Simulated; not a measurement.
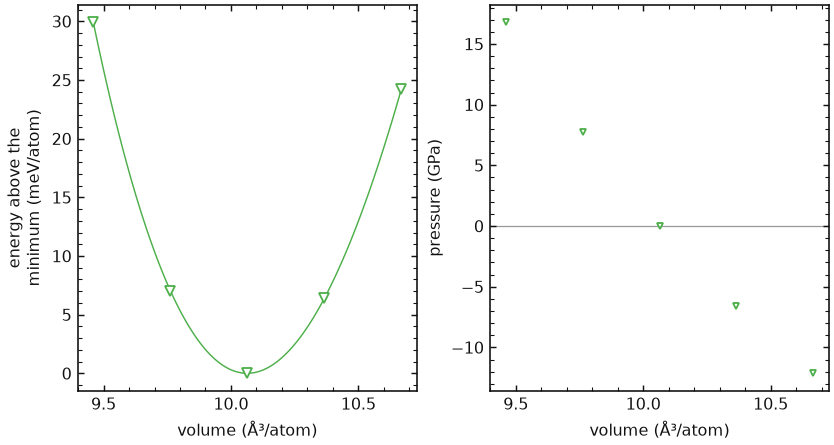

The plot gives the computed energy above the minimum and pressure against volume for TiO, space group P-62m (No. 189).

Cell as given: a = 4.958 Å, b = 4.958 Å, c = 2.836 Å, α = 90.00°, β = 90.00°, γ = 120.00°; 6 atoms.

Calculation: third-order Birch-Murnaghan fit to density functional energies at scaled volumes of the given relaxed cell, shape and atoms relaxed at each volume (as far as symmetry leaves them free); energies count from the fitted minimum; plane waves with PAW datasets, Γ-centred k mesh. Level: PBEsol, no spin polarisation.

- wave cutoff: 420 eV
- k mesh: 12×12×12
- occupations: Gaussian
- smearing width: 0.1 eV

Q: What equilibrium volume and bulk modulus follow from the curve?

A: A third-order Birch–Murnaghan fit gives V0 = 10.06 Å³/atom, B0 = 237 GPa and B′ = 4.4.

Q: How does the pressure vary with volume?

A: It falls from 16.77 GPa at volume 9.460 Å³/atom to −12.14 GPa at 10.668 Å³/atom, and changes sign near 10.06 Å³/atom.

Limits of the calculation: no spin polarisation, a magnetic state may lie lower.

The computed values:

```csv
volume (Å³/atom),energy above the minimum (meV/atom),pressure (GPa)
9.460,29.9,16.77
9.762,7.0,7.71
10.064,0.0,0.00
10.366,6.4,-6.56
10.668,24.2,-12.14
```

Wall-clock times with 6 atoms in the input, where recorded: PBEsol fixed-volume relaxation (4 runs), 76 to 97 s each on one thread of virtual AMD Turin (Zen 5); PBEsol cell relaxation, 3.7 min on one thread of Arm Neoverse V1. Each time covers all that its run computed. The hosts were shared, and the program was a development build.
